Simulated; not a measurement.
# Band-structure calculation, with input and output: LiNbO₂ (part 2 of 2)

The same run, continued: LiNbO₂ (8 atoms in the cell); DFT, PBE0, plane waves, PAW, no spin polarisation; cutoff 420 eV, 6×6×2 k-mesh, fixed occupations. The structure derives from a Materials Project entry. The geometry comes from this level: r2SCAN.

Geometry of the input (Å; fractional positions):
```
2.9032  0.0000  0.0000
-1.4516  2.5143  0.0000
0.0000  0.0000  10.4352
Li 0.0000  0.0000  0.0000
Li 0.0000  0.0000  0.5000
Nb 0.3333  0.6667  0.7500
Nb 0.6667  0.3333  0.2500
O  0.3333  0.6667  0.1232
O  0.3333  0.6667  0.3768
O  0.6667  0.3333  0.6232
O  0.6667  0.3333  0.8768
```

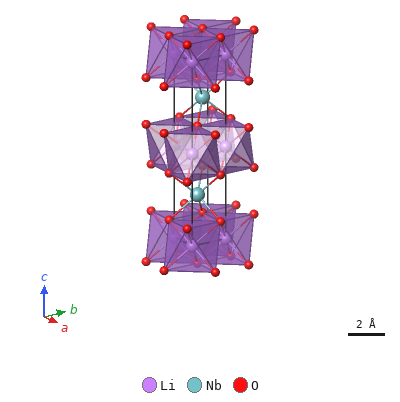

Fig. 1: The structure as given in the input (polyhedral view of the cell of the calculation, seen slightly off an axis; polyhedra are completed across the faces of the cell). An atom can appear more than once, as a periodic image.

File bands.tsv
```
# k_distance	band_0	band_1	band_2	band_3	band_4	band_5	band_6	band_7	band_8	band_9	band_10	band_11	band_12	band_13	band_14	band_15	band_16	band_17	band_18	band_19	band_20	band_21	band_22	band_23	band_24	band_25	band_26	band_27	band_28	band_29	band_30	band_31	band_32	band_33
# fermi_ev = 12.716265
# lock_threshold_ev = 1e-6
# [0, 0, 0] at k_distance = 0.000000
# [0.5, 0, 0] at k_distance = 1.249502
# [0.3333333333, 0.3333333333, 0] at k_distance = 1.970903
# [0, 0, 0.5] at k_distance = 3.444778
# [0.5, 0, 0.5] at k_distance = 4.694281
# [0.3333333333, 0.3333333333, 0.5] at k_distance = 5.415681
# levels_relative_to = fermi_ev
# free_energy_ev = -11796.327223
# largest_residual_norms_ev = 9.765e-5 9.759e-5 4.003e-4 3.819e-4 2.124e-4 1.921e-4 1.427e-4 1.426e-4 1.818e-4 1.845e-4 2.960e-4 2.962e-4 5.975e-4 3.789e-4 1.372e-3 1.566e-3 2.751e-3 1.404e-3 1.155e-3 1.046e-3 1.775e-3 1.926e-3 1.259e-3 1.290e-3 1.025e-3 1.047e-3 1.325e-3 1.326e-3 1.308e-3 1.309e-3 1.908e-3 1.924e-3 1.598e-3 1.295e-3
0.000000	-59.630807	-59.630741	-49.043996	-49.043621	-34.638267	-34.636775	-33.597609	-33.597609	-33.597563	-33.597563	-22.781208	-22.579268	-21.447144	-21.189184	-9.165701	-8.146494	-6.086134	-5.881564	-5.881564	-5.834270	-5.834270	-5.103798	-5.103798	-5.013787	-5.013787	-4.374889	-0.467435	0.000000	3.106856	3.106856	3.207008	3.207008	4.711543	4.745485
1.249502	-59.414950	-59.414944	-49.015995	-49.015980	-35.170358	-35.169867	-34.187410	-34.185635	-33.919989	-33.919937	-21.827432	-21.704397	-21.502043	-21.359973	-8.760829	-8.449919	-8.091024	-7.806291	-7.445738	-6.647057	-6.614802	-6.365205	-5.365935	-5.360658	-5.134253	-4.798402	-1.456141	-1.143863	4.481757	5.139833	5.163747	5.358058	5.913403	5.965327
1.970903	-59.387539	-59.387539	-49.012546	-49.012485	-34.815085	-34.815085	-34.563617	-34.563279	-34.128406	-34.128406	-21.791185	-21.791185	-21.226918	-21.226918	-8.601444	-8.567382	-7.638026	-7.638026	-6.643113	-6.643113	-6.641072	-6.580628	-6.359170	-6.359170	-5.235762	-5.235762	-0.647501	-0.608347	3.479717	3.479717	5.774552	5.774552	6.058329	6.205900
3.444778	-59.630775	-59.630775	-49.043813	-49.043813	-34.637543	-34.637543	-33.597594	-33.597594	-33.597594	-33.597594	-22.689316	-22.689316	-21.309318	-21.309318	-8.757965	-8.757965	-5.859233	-5.859233	-5.859233	-5.859233	-5.165985	-5.165985	-5.057767	-5.057767	-5.057767	-5.057767	-0.193012	-0.193012	3.156812	3.156812	3.156812	3.156812	4.725049	4.725049
4.694281	-59.414946	-59.414946	-49.015992	-49.015992	-35.170123	-35.170123	-34.186533	-34.186533	-33.919969	-33.919969	-21.778504	-21.778504	-21.418424	-21.418424	-8.618282	-8.618282	-8.000426	-8.000426	-7.009622	-7.009622	-6.503177	-6.503177	-5.332520	-5.332520	-4.953795	-4.953795	-1.303380	-1.303380	4.813216	4.813216	5.193322	5.193322	5.934459	5.934459
5.415681	-59.387539	-59.387539	-49.012518	-49.012518	-34.815094	-34.815094	-34.563462	-34.563462	-34.128400	-34.128400	-21.791289	-21.791289	-21.226799	-21.226799	-8.584705	-8.584705	-7.462371	-7.462371	-7.164423	-7.164423	-6.610738	-6.610738	-5.649742	-5.649742	-5.601820	-5.601820	-0.628417	-0.628417	3.484761	3.484761	5.758356	5.758356	6.185511	6.185511
```

File v_z.tsv
```
# z_ang	v_es[eV]	v_tot[eV]
# format = dft-planar-average/11
# xc	pbe0
# density_cutoff_ev	1680
# datasets	Li=:simpson_from_first_knot:soft:fock	Nb=:simpson_from_first_knot:soft:fock:shift=0	O=:simpson_from_first_knot:soft:fock:shift=0
# lattice	2.903235022	0.000000000	0.000000000
# lattice	-1.451617511	2.514275282	0.000000000
# lattice	0.000000000	0.000000000	10.435246941
# sites	8
# site	3	0.000000000	0.000000000	0.000000000
# site	3	0.000000000	0.000000000	5.217623470
# site	41	-0.000000000	1.676183522	7.826435206
# site	41	1.451617511	0.838091761	2.608811735
# site	8	-0.000000000	1.676183522	1.285410966
# site	8	-0.000000000	1.676183522	3.932212504
# site	8	1.451617511	0.838091761	6.503034437
# site	8	1.451617511	0.838091761	9.149835974
0.000000	8.984666e0	3.096646e0
0.144934	9.374275e0	3.368989e0
0.289868	1.036541e1	4.141294e0
0.434802	1.161361e1	5.214060e0
0.579736	1.255925e1	5.733032e0
0.724670	1.193182e1	4.350195e0
0.869604	1.015630e1	1.724935e0
1.014538	8.302026e0	-7.969630e-1
1.159472	6.675465e0	-2.891558e0
1.304406	5.654205e0	-4.198330e0
1.449340	5.278790e0	-4.663010e0
1.594274	5.190342e0	-4.764709e0
1.739208	4.594648e0	-5.384763e0
1.884142	3.087049e0	-7.046138e0
2.029076	-2.031269e-3	-1.045903e1
2.174010	-4.179788e0	-1.513035e1
2.318944	-7.800029e0	-1.922668e1
2.463878	-1.025231e1	-2.203140e1
2.608812	-1.109822e1	-2.301479e1
2.753746	-1.025231e1	-2.203140e1
2.898680	-7.800029e0	-1.922668e1
3.043614	-4.179788e0	-1.513035e1
3.188548	-2.031269e-3	-1.045903e1
3.333482	3.087049e0	-7.046138e0
3.478416	4.594648e0	-5.384763e0
3.623350	5.190342e0	-4.764709e0
3.768284	5.278790e0	-4.663010e0
3.913218	5.654205e0	-4.198330e0
4.058152	6.675465e0	-2.891558e0
4.203086	8.302026e0	-7.969630e-1
4.348020	1.015630e1	1.724935e0
4.492954	1.193182e1	4.350195e0
4.637888	1.255925e1	5.733032e0
4.782822	1.161361e1	5.214060e0
4.927755	1.036541e1	4.141294e0
5.072689	9.374275e0	3.368989e0
5.217623	8.984666e0	3.096646e0
5.362557	9.374275e0	3.368989e0
5.507491	1.036541e1	4.141294e0
5.652425	1.161361e1	5.214060e0
5.797359	1.255925e1	5.733032e0
5.942293	1.193182e1	4.350195e0
6.087227	1.015630e1	1.724935e0
6.232161	8.302026e0	-7.969630e-1
6.377095	6.675465e0	-2.891558e0
6.522029	5.654205e0	-4.198330e0
6.666963	5.278790e0	-4.663010e0
6.811897	5.190342e0	-4.764709e0
6.956831	4.594648e0	-5.384763e0
7.101765	3.087049e0	-7.046138e0
7.246699	-2.031269e-3	-1.045903e1
7.391633	-4.179788e0	-1.513035e1
7.536567	-7.800029e0	-1.922668e1
7.681501	-1.025231e1	-2.203140e1
7.826435	-1.109822e1	-2.301479e1
7.971369	-1.025231e1	-2.203140e1
8.116303	-7.800029e0	-1.922668e1
8.261237	-4.179788e0	-1.513035e1
8.406171	-2.031269e-3	-1.045903e1
8.551105	3.087049e0	-7.046138e0
8.696039	4.594648e0	-5.384763e0
8.840973	5.190342e0	-4.764709e0
8.985907	5.278790e0	-4.663010e0
9.130841	5.654205e0	-4.198330e0
9.275775	6.675465e0	-2.891558e0
9.420709	8.302026e0	-7.969630e-1
9.565643	1.015630e1	1.724935e0
9.710577	1.193182e1	4.350195e0
9.855511	1.255925e1	5.733032e0
10.000445	1.161361e1	5.214060e0
10.145379	1.036541e1	4.141294e0
10.290313	9.374275e0	3.368989e0
```

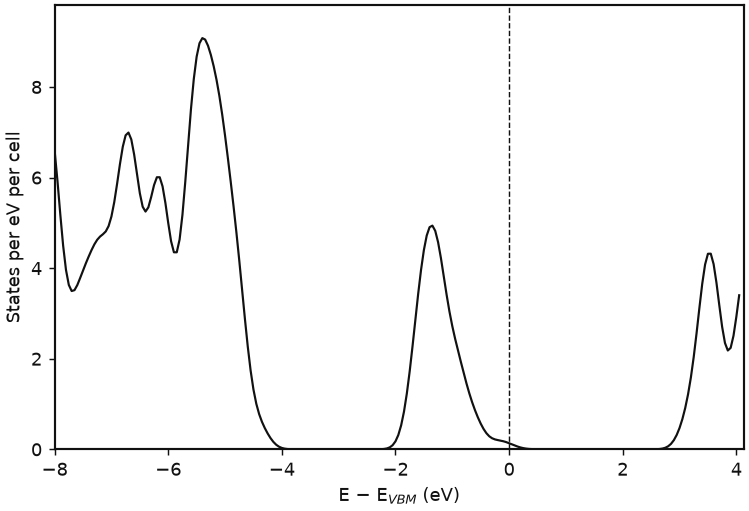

Fig. 2: Density of states (the curve is built from the levels of the k mesh with Gaussians 0.4 eV wide, which also blur the band edges), with energies from the valence-band top. There is a gap of 3.11 eV on the k-point mesh. Small ripples come from the finite k-point mesh.

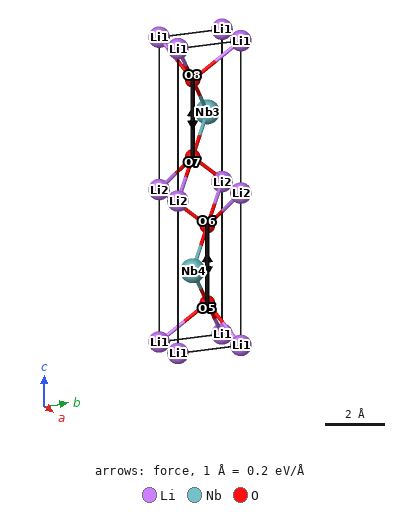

Fig. 3: Forces on the atoms as black arrows (ball-and-stick view of the cell of the calculation, seen slightly off an axis; atoms are numbered from 1 in the order of the input). The largest act on all 4 O atoms (0.35 eV/Å). The geometry is not a stationary point of this energy.

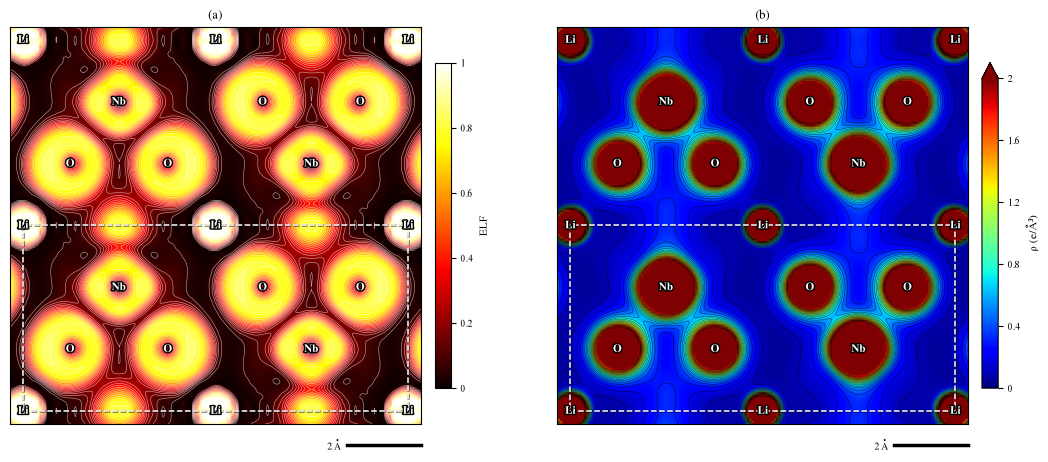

Fig. 4: (a) ELF; (b) valence pseudo-density on the (110) plane of the conventional cell. Atoms in the plane: Li, Nb and O. Li–O (2.11 Å): ρ at the midpoint is about 0.25 e/Å³; the ELF is about 0.50 at the midpoint. Nb–O (2.14 Å): ρ at the midpoint is about 0.62 e/Å³; the ELF peaks at about 0.80 in the valence shell of O, 0.6 Å from its nucleus, and drops to about 0.15 between the two atoms. Away from the nuclei the density in this plane falls to 0.05 e/Å³ at its lowest. The strong features right at Li and Nb lie inside the PAW spheres (semicore, d or f shells) and say nothing about bonding. The fields are those of the smooth PAW valence density.

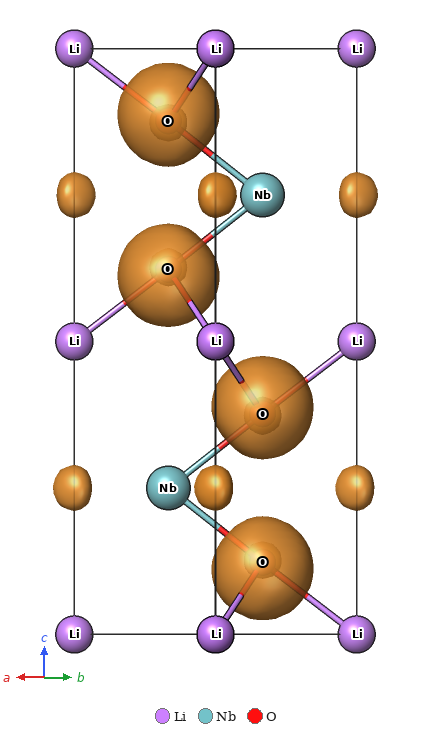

Fig. 5: Isosurface of the ELF at 0.65 (orange), seen along [110]. Core shells and regions of very low density are left out. Sticks mark near contacts. The outline is the cell set on symmetry axes. Values along some short contacts: Li–O (2.11 Å): the ELF is about 0.50 at the midpoint. Nb–O (2.14 Å): the ELF peaks at about 0.80 in the valence shell of O, 0.6 Å from its nucleus, and drops to about 0.15 between the two atoms.

Results in brief

| quantity | value |
| --- | --- |
| outcome | converged |
| space group (tolerance 0.01 Å) | P6₃/mmc (194) |
| electrons treated | 56 |
| free energy | −11796.3272 eV |
| Fermi energy | 12.716 eV |
| gap on the k-point mesh | 3.11 eV |
| pressure | −3.42 GPa |
| largest force (length of the vector) | 0.346 eV/Å |
| wall time | 37 s (CPU time 2.2 min) |
| peak memory | 1.4 GiB |

Notes

Warnings of the run: the exchange loop's threshold is looser than advised for the stress; the SCF threshold is looser than advised for the printed stress.

Hardware: 4 threads of Arm Neoverse V2. The host was shared, and the program was a development build.
